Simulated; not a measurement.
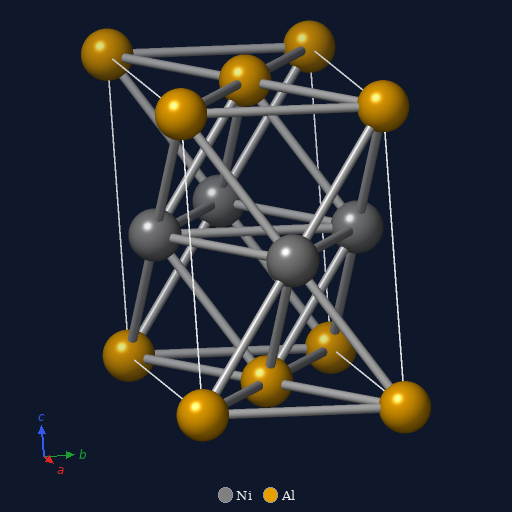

System: AlNi, space group C2/m (No. 12). The picture shows the conventional cell.

Structure:
```xyz
2
Lattice="2.3007 -1.3947 0.0000 2.3007 1.3947 0.0000 -1.3565 0.0000 3.8808" Properties=species:S:1:pos:R:3 pbc="T T T"
Ni    1.6225    0.0000    1.9404
Al    0.0000    0.0000    0.0000
```

Calculation: all-electron LAPW DFT, collinear spins; energies at scaled volumes of the given cell, shape and fractions fixed, counted from the fit's minimum, third-order Birch-Murnaghan fit. Level: PBE, collinear spin.

k mesh 11×11×7; occupations Fermi–Dirac; smearing width 0.05 eV; potentials all electron LAPW, scalar relativistic; program settings basis error eV/atom 0.0005.

Describe the result: the energy against volume. The volume takes the values 11.71, 11.95, 12.20, 12.45, 12.70, 12.95, 13.20 Å³/atom.

A third-order Birch–Murnaghan fit gives V0 = 12.61 Å³/atom, B0 = 144 GPa and B′ = 4.4. The energy is 33.16 meV/atom at volume 11.71 Å³/atom and 11.45 meV/atom at 13.20 Å³/atom; the lowest computed point is at volume 12.70 Å³/atom (0.31 meV/atom).

```
volume (Å³/atom)  energy (meV/atom)
           11.71              33.16
           11.95              16.75
           12.20               6.18
           12.45               0.88
           12.70               0.31
           12.95               3.98
           13.20              11.45
```

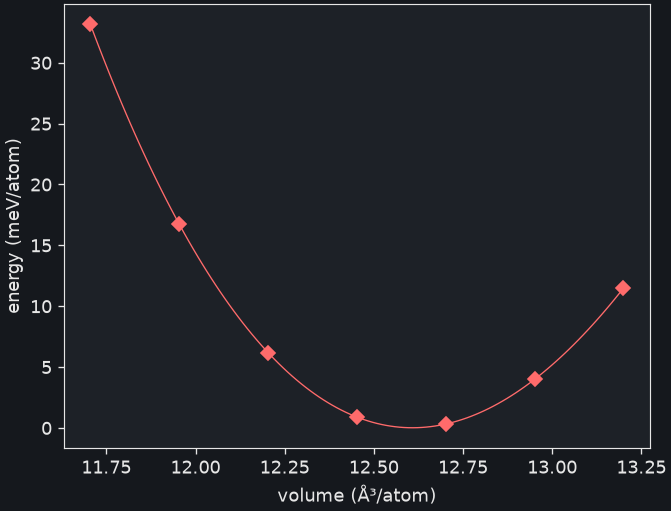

Caveats: the program warns: seeded moment not kept; the atomic fractions, and in a volume scan the shape, are frozen while scaling, which makes layered, chain and framework solids too stiff.

Cost: a run of the PBE equation of state behind this (2 atoms in its input) took 9.3 min (wall time) on 2 threads of Arm Neoverse V1. The host was shared, so the time is rough. The program was a development build.
